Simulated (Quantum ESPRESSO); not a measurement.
Band-structure run of C (part 2 of 2)

The same run, continued: C (2 atoms in the cell); Kohn-Sham DFT of a periodic cell, vdW-DF, PseudoDojo 0.4.1 SR PBE standard, spin-polarised (Quantum ESPRESSO 7.5); cutoff 1115.67 eV, 7×7×7 k-mesh, fermi-dirac of 0.025 eV, collinear spins. The structure derives from an entry of the Crystallography Open Database.

Geometry of the input (Å; fractional positions):
```
0.0000  1.7834  1.7834
1.7834  0.0000  1.7834
1.7834  1.7834  0.0000
C  0.7478  0.7600  0.7330
C  0.5064  0.5148  0.4830
```

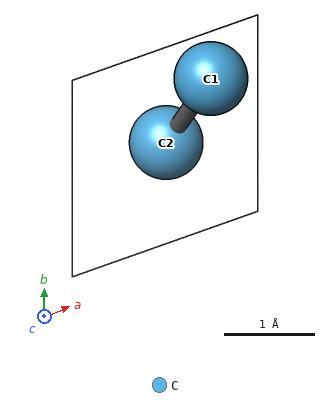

The structure (ball-and-stick view of the cell of the calculation, along the c axis; atoms are numbered from 1 in the order of the input). An atom can appear more than once, as a periodic image.

File pp_density.out:
```
This program is part of the open-source Quantum ESPRESSO suite
     for quantum simulation of materials; please cite
         "P. Giannozzi et al., J. Phys.:Condens. Matter 21 395502 (2009);
         "P. Giannozzi et al., J. Phys.:Condens. Matter 29 465901 (2017);
         "P. Giannozzi et al., J. Chem. Phys. 152 154105 (2020);
          URL
     in publications or presentations arising from this work. More details at

     ./tmp/pwscf.save/

     IMPORTANT: XC functional enforced from input :
     Exchange-correlation= VDW-DF
                           (   1   4   4   0   1   0   0)
     Any further DFT definition will be discarded
     Please, verify this is what you really want

     G-vector sticks info
     --------------------
     sticks:   dense  smooth     PW     G-vecs:    dense   smooth      PW
     Sum         511     511    163                 7727     7727    1363

     Using Slab Decomposition

     %%%%%%%%%%%%%%%%%%%%%%%%%%%%%%%%%%%%%%%%%%%%%%%%%%%%%%%%%%%%%%%%%%%%%%%%
     %                                                                      %
     % You are using vdW-DF, which was implemented by the Thonhauser group. %
     % Please cite the following two papers that made this development      %
     % possible and the two reviews that describe the various versions:     %
     %                                                                      %
     %   T. Thonhauser et al., PRL 115, 136402 (2015).                      %
     %   T. Thonhauser et al., PRB 76, 125112 (2007).                       %
     %   K. Berland et al., Rep. Prog. Phys. 78, 066501 (2015).             %
     %   D.C. Langreth et al., J. Phys.: Condens. Matter 21, 084203 (2009). %
     %                                                                      %
     % If you are calculating stress with vdW-DF, please also cite:         %
     %                                                                      %
     %   R. Sabatini et al., J. Phys.: Condens. Matter 24, 424209 (2012).   %
     %   C.M. Frostenson et al., Electr. Struct. 4, 014001 (2022).          %
     %                                                                      %
     %%%%%%%%%%%%%%%%%%%%%%%%%%%%%%%%%%%%%%%%%%%%%%%%%%%%%%%%%%%%%%%%%%%%%%%%

     %%%%%%%%%%%%%%%%%%%%%%%%%%%%%%%%%%%%%%%%%%%%%%%%%%%%%%%%%%%%%%%%%%%%%%%%
     %                                                                      %
     %  vdW-DF NEWS:                                                        %
     %                                                                      %
     %  * vdW-DF3 is now available. DOI: 10.1021/acs.jctc.0c00471           %
     %    use with input_dft = 'vdW-DF3-opt1' or 'vdW-DF3-opt2'             %
     %                                                                      %
     %  * Unscreened and range-separated hybrid vdW-DF-cx functionals       %
     %    DOI: 10.1063/1.4986522 and 10.1088/1361-648X/ac2ad2               %
     %    use with input_dft = 'vdW-DF-cx0'    and 'vdW-DF-ahcx'            %
     %  * Unscreened and range-separated hybrid vdW-DF2-b86r functionals    %
     %    DOI: 10.1063/1.4986522 and DOI: 10.1103/PhysRevX.12.041003        %
     %    use with input_dft = 'vdW-DF2-br0' and 'vdW-DF2-ahbr'             %
     %                                                                      %
     %%%%%%%%%%%%%%%%%%%%%%%%%%%%%%%%%%%%%%%%%%%%%%%%%%%%%%%%%%%%%%%%%%%%%%%%

     Calling punch_plot, plot_num =   0
     Writing data to file  density.dat
     Reading data from file  density.dat

     Writing data to be plotted to file density.cube
     Plot Type: 3D                     Output format: Gaussian cube

=------------------------------------------------------------------------------=
   JOB DONE.
=------------------------------------------------------------------------------=
```

File pp_potential.out:
```
This program is part of the open-source Quantum ESPRESSO suite
     for quantum simulation of materials; please cite
         "P. Giannozzi et al., J. Phys.:Condens. Matter 21 395502 (2009);
         "P. Giannozzi et al., J. Phys.:Condens. Matter 29 465901 (2017);
         "P. Giannozzi et al., J. Chem. Phys. 152 154105 (2020);
          URL
     in publications or presentations arising from this work. More details at

     ./tmp/pwscf.save/

     IMPORTANT: XC functional enforced from input :
     Exchange-correlation= VDW-DF
                           (   1   4   4   0   1   0   0)
     Any further DFT definition will be discarded
     Please, verify this is what you really want

     G-vector sticks info
     --------------------
     sticks:   dense  smooth     PW     G-vecs:    dense   smooth      PW
     Sum         511     511    163                 7727     7727    1363

     Using Slab Decomposition

     %%%%%%%%%%%%%%%%%%%%%%%%%%%%%%%%%%%%%%%%%%%%%%%%%%%%%%%%%%%%%%%%%%%%%%%%
     %                                                                      %
     % You are using vdW-DF, which was implemented by the Thonhauser group. %
     % Please cite the following two papers that made this development      %
     % possible and the two reviews that describe the various versions:     %
     %                                                                      %
     %   T. Thonhauser et al., PRL 115, 136402 (2015).                      %
     %   T. Thonhauser et al., PRB 76, 125112 (2007).                       %
     %   K. Berland et al., Rep. Prog. Phys. 78, 066501 (2015).             %
     %   D.C. Langreth et al., J. Phys.: Condens. Matter 21, 084203 (2009). %
     %                                                                      %
     % If you are calculating stress with vdW-DF, please also cite:         %
     %                                                                      %
     %   R. Sabatini et al., J. Phys.: Condens. Matter 24, 424209 (2012).   %
     %   C.M. Frostenson et al., Electr. Struct. 4, 014001 (2022).          %
     %                                                                      %
     %%%%%%%%%%%%%%%%%%%%%%%%%%%%%%%%%%%%%%%%%%%%%%%%%%%%%%%%%%%%%%%%%%%%%%%%

     %%%%%%%%%%%%%%%%%%%%%%%%%%%%%%%%%%%%%%%%%%%%%%%%%%%%%%%%%%%%%%%%%%%%%%%%
     %                                                                      %
     %  vdW-DF NEWS:                                                        %
     %                                                                      %
     %  * vdW-DF3 is now available. DOI: 10.1021/acs.jctc.0c00471           %
     %    use with input_dft = 'vdW-DF3-opt1' or 'vdW-DF3-opt2'             %
     %                                                                      %
     %  * Unscreened and range-separated hybrid vdW-DF-cx functionals       %
     %    DOI: 10.1063/1.4986522 and 10.1088/1361-648X/ac2ad2               %
     %    use with input_dft = 'vdW-DF-cx0'    and 'vdW-DF-ahcx'            %
     %  * Unscreened and range-separated hybrid vdW-DF2-b86r functionals    %
     %    DOI: 10.1063/1.4986522 and DOI: 10.1103/PhysRevX.12.041003        %
     %    use with input_dft = 'vdW-DF2-br0' and 'vdW-DF2-ahbr'             %
     %                                                                      %
     %%%%%%%%%%%%%%%%%%%%%%%%%%%%%%%%%%%%%%%%%%%%%%%%%%%%%%%%%%%%%%%%%%%%%%%%

     Calling punch_plot, plot_num =  11
     Writing data to file  potential.dat
     Reading data from file  potential.dat

     Writing data to be plotted to file potential.cube
     Plot Type: 3D                     Output format: Gaussian cube

=------------------------------------------------------------------------------=
   JOB DONE.
=------------------------------------------------------------------------------=
```

File pp_spin.out:
```
This program is part of the open-source Quantum ESPRESSO suite
     for quantum simulation of materials; please cite
         "P. Giannozzi et al., J. Phys.:Condens. Matter 21 395502 (2009);
         "P. Giannozzi et al., J. Phys.:Condens. Matter 29 465901 (2017);
         "P. Giannozzi et al., J. Chem. Phys. 152 154105 (2020);
          URL
     in publications or presentations arising from this work. More details at

     ./tmp/pwscf.save/

     IMPORTANT: XC functional enforced from input :
     Exchange-correlation= VDW-DF
                           (   1   4   4   0   1   0   0)
     Any further DFT definition will be discarded
     Please, verify this is what you really want

     G-vector sticks info
     --------------------
     sticks:   dense  smooth     PW     G-vecs:    dense   smooth      PW
     Sum         511     511    163                 7727     7727    1363

     Using Slab Decomposition

     %%%%%%%%%%%%%%%%%%%%%%%%%%%%%%%%%%%%%%%%%%%%%%%%%%%%%%%%%%%%%%%%%%%%%%%%
     %                                                                      %
     % You are using vdW-DF, which was implemented by the Thonhauser group. %
     % Please cite the following two papers that made this development      %
     % possible and the two reviews that describe the various versions:     %
     %                                                                      %
     %   T. Thonhauser et al., PRL 115, 136402 (2015).                      %
     %   T. Thonhauser et al., PRB 76, 125112 (2007).                       %
     %   K. Berland et al., Rep. Prog. Phys. 78, 066501 (2015).             %
     %   D.C. Langreth et al., J. Phys.: Condens. Matter 21, 084203 (2009). %
     %                                                                      %
     % If you are calculating stress with vdW-DF, please also cite:         %
     %                                                                      %
     %   R. Sabatini et al., J. Phys.: Condens. Matter 24, 424209 (2012).   %
     %   C.M. Frostenson et al., Electr. Struct. 4, 014001 (2022).          %
     %                                                                      %
     %%%%%%%%%%%%%%%%%%%%%%%%%%%%%%%%%%%%%%%%%%%%%%%%%%%%%%%%%%%%%%%%%%%%%%%%

     %%%%%%%%%%%%%%%%%%%%%%%%%%%%%%%%%%%%%%%%%%%%%%%%%%%%%%%%%%%%%%%%%%%%%%%%
     %                                                                      %
     %  vdW-DF NEWS:                                                        %
     %                                                                      %
     %  * vdW-DF3 is now available. DOI: 10.1021/acs.jctc.0c00471           %
     %    use with input_dft = 'vdW-DF3-opt1' or 'vdW-DF3-opt2'             %
     %                                                                      %
     %  * Unscreened and range-separated hybrid vdW-DF-cx functionals       %
     %    DOI: 10.1063/1.4986522 and 10.1088/1361-648X/ac2ad2               %
     %    use with input_dft = 'vdW-DF-cx0'    and 'vdW-DF-ahcx'            %
     %  * Unscreened and range-separated hybrid vdW-DF2-b86r functionals    %
     %    DOI: 10.1063/1.4986522 and DOI: 10.1103/PhysRevX.12.041003        %
     %    use with input_dft = 'vdW-DF2-br0' and 'vdW-DF2-ahbr'             %
     %                                                                      %
     %%%%%%%%%%%%%%%%%%%%%%%%%%%%%%%%%%%%%%%%%%%%%%%%%%%%%%%%%%%%%%%%%%%%%%%%

     Calling punch_plot, plot_num =   6
     Writing data to file  spin.dat
     Reading data from file  spin.dat

     Writing data to be plotted to file spin.cube
     Plot Type: 3D                     Output format: Gaussian cube

=------------------------------------------------------------------------------=
   JOB DONE.
=------------------------------------------------------------------------------=
```

File pp_elf.out:
```
This program is part of the open-source Quantum ESPRESSO suite
     for quantum simulation of materials; please cite
         "P. Giannozzi et al., J. Phys.:Condens. Matter 21 395502 (2009);
         "P. Giannozzi et al., J. Phys.:Condens. Matter 29 465901 (2017);
         "P. Giannozzi et al., J. Chem. Phys. 152 154105 (2020);
          URL
     in publications or presentations arising from this work. More details at

     ./tmp/pwscf.save/

     IMPORTANT: XC functional enforced from input :
     Exchange-correlation= VDW-DF
                           (   1   4   4   0   1   0   0)
     Any further DFT definition will be discarded
     Please, verify this is what you really want

     G-vector sticks info
     --------------------
     sticks:   dense  smooth     PW     G-vecs:    dense   smooth      PW
     Sum         511     511    163                 7727     7727    1363

     Using Slab Decomposition

     %%%%%%%%%%%%%%%%%%%%%%%%%%%%%%%%%%%%%%%%%%%%%%%%%%%%%%%%%%%%%%%%%%%%%%%%
     %                                                                      %
     % You are using vdW-DF, which was implemented by the Thonhauser group. %
     % Please cite the following two papers that made this development      %
     % possible and the two reviews that describe the various versions:     %
     %                                                                      %
     %   T. Thonhauser et al., PRL 115, 136402 (2015).                      %
     %   T. Thonhauser et al., PRB 76, 125112 (2007).                       %
     %   K. Berland et al., Rep. Prog. Phys. 78, 066501 (2015).             %
     %   D.C. Langreth et al., J. Phys.: Condens. Matter 21, 084203 (2009). %
     %                                                                      %
     % If you are calculating stress with vdW-DF, please also cite:         %
     %                                                                      %
     %   R. Sabatini et al., J. Phys.: Condens. Matter 24, 424209 (2012).   %
     %   C.M. Frostenson et al., Electr. Struct. 4, 014001 (2022).          %
     %                                                                      %
     %%%%%%%%%%%%%%%%%%%%%%%%%%%%%%%%%%%%%%%%%%%%%%%%%%%%%%%%%%%%%%%%%%%%%%%%

     %%%%%%%%%%%%%%%%%%%%%%%%%%%%%%%%%%%%%%%%%%%%%%%%%%%%%%%%%%%%%%%%%%%%%%%%
     %                                                                      %
     %  vdW-DF NEWS:                                                        %
     %                                                                      %
     %  * vdW-DF3 is now available. DOI: 10.1021/acs.jctc.0c00471           %
     %    use with input_dft = 'vdW-DF3-opt1' or 'vdW-DF3-opt2'             %
     %                                                                      %
     %  * Unscreened and range-separated hybrid vdW-DF-cx functionals       %
     %    DOI: 10.1063/1.4986522 and 10.1088/1361-648X/ac2ad2               %
     %    use with input_dft = 'vdW-DF-cx0'    and 'vdW-DF-ahcx'            %
     %  * Unscreened and range-separated hybrid vdW-DF2-b86r functionals    %
     %    DOI: 10.1063/1.4986522 and DOI: 10.1103/PhysRevX.12.041003        %
     %    use with input_dft = 'vdW-DF2-br0' and 'vdW-DF2-ahbr'             %
     %                                                                      %
     %%%%%%%%%%%%%%%%%%%%%%%%%%%%%%%%%%%%%%%%%%%%%%%%%%%%%%%%%%%%%%%%%%%%%%%%

     Calling punch_plot, plot_num =   8
     Message from routine do_elf_kin:
     elf/kin + US not fully implemented
     Writing data to file  elf.dat
     Reading data from file  elf.dat

     Writing data to be plotted to file elf.cube
     Plot Type: 3D                     Output format: Gaussian cube

=------------------------------------------------------------------------------=
   JOB DONE.
=------------------------------------------------------------------------------=
```

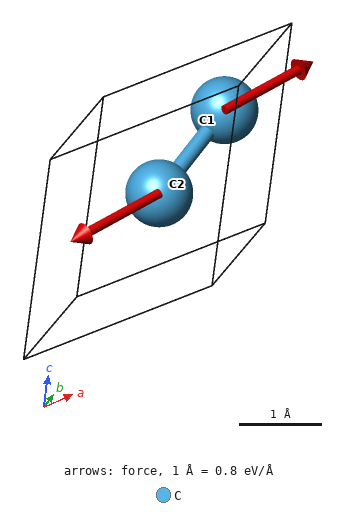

Forces on the atoms as red arrows (ball-and-stick view of the cell of the calculation, seen slightly off an axis; atoms are numbered from 1 in the order of the input). The largest act on C1, C2 (1.15 eV/Å). The geometry is not a stationary point of this energy.

Results in brief:

```tsv
quantity	value
outcome	converged
space group (tolerance 0.01 Å)	C2/m (12)
electrons treated	8
free energy	−329.9787 eV
Fermi energy	16.295 eV
gap on the k-point mesh	4.16 eV
gap on the band path	4.06 eV
net moment of the cell	0.00 μB
integrated absolute moment	0.00 μB
pressure	11.76 GPa
largest force (length of the vector)	1.155 eV/Å
wall time	8.2 min
peak memory	0.12 GiB
```

Notes:

Settings chosen away from the usual ones: diagonalization set to cg; diago_david_ndim set to 4. Further notes kept with the run: potentials made for another functional. Points of doubt noted for this run: coarse mesh; potentials made for another functional. The cell is under a pressure of 11.8 GPa at this level, so it is not at its equilibrium volume.

Hardware used: one thread of Intel Xeon at 2.8 GHz (Skylake/Cascade Lake). The host was shared with other jobs.
